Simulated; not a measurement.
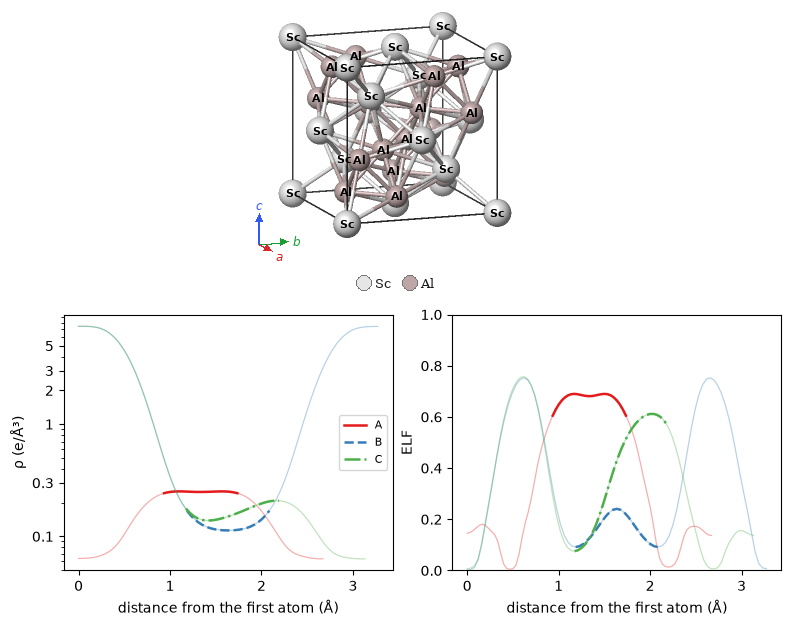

ScAl2. Valence charge density (pseudo) and electron localisation function along straight lines between neighbouring atoms. Thin, pale parts lie inside the atomic spheres. The structure is drawn too.

Space group Fd-3m; a cell that goes back to a database of computed crystals (as listed there, or changed since), not necessarily the ambient phase.

All numbers below come from an electronic-structure code, DFT PBEsol, scalar-relativistic, plane waves, PAW.

The density is the valence pseudo-density of a PAW calculation; it isn't the true density close to the nuclei.

```
Sc Al
1.0
     7.55531    0.00000    0.00000
     0.00000    7.55531    0.00000
     0.00000    0.00000    7.55531
Sc Al
8 16
Direct
  0.00000 0.00000 0.00000
  0.50000 0.50000 0.00000
  0.50000 0.00000 0.50000
  0.00000 0.50000 0.50000
  0.25000 0.25000 0.25000
  0.75000 0.75000 0.25000
  0.75000 0.25000 0.75000
  0.25000 0.75000 0.75000
  0.62500 0.12500 0.12500
  0.12500 0.62500 0.12500
  0.12500 0.12500 0.62500
  0.62500 0.62500 0.62500
  0.62500 0.37500 0.37500
  0.12500 0.87500 0.37500
  0.12500 0.37500 0.87500
  0.62500 0.87500 0.87500
  0.87500 0.12500 0.37500
  0.37500 0.62500 0.37500
  0.37500 0.12500 0.87500
  0.87500 0.62500 0.87500
  0.87500 0.37500 0.12500
  0.37500 0.87500 0.12500
  0.37500 0.37500 0.62500
  0.87500 0.87500 0.62500
```

> Which curve belongs to which contact (Al–Al, Sc–Al and Sc–Sc)? The first atom named is at distance zero.

Curve A: Al–Al (2.67 Å): ρ is about 0.25 e/Å³ halfway; the ELF peaks at about 0.70 between the atoms. Curve B: Sc–Sc (3.27 Å): ρ is about 0.11 e/Å³ halfway; the ELF is about 0.25 at the midpoint; no localised pair shows between them. Curve C: Sc–Al (3.13 Å): ρ is about 0.14 e/Å³ halfway; the ELF peaks at about 0.60 in the valence shell of Al, 1.1 Å from its nucleus, and is about 0.35 at the midpoint.

Run time: a run of the PBEsol single point behind this (6 atoms in its input) took 7.6 s of wall time on one thread of Intel Xeon Platinum 8259CL (Skylake/Cascade Lake), with a peak memory of 0.45 GiB. Launch command: `dft run input.yaml --threads 1 --pin off --max-ram 2560MiB --backend cpu --events-out ev --progress --plain --runs-dir out`. The host was shared, and the program was a development build.
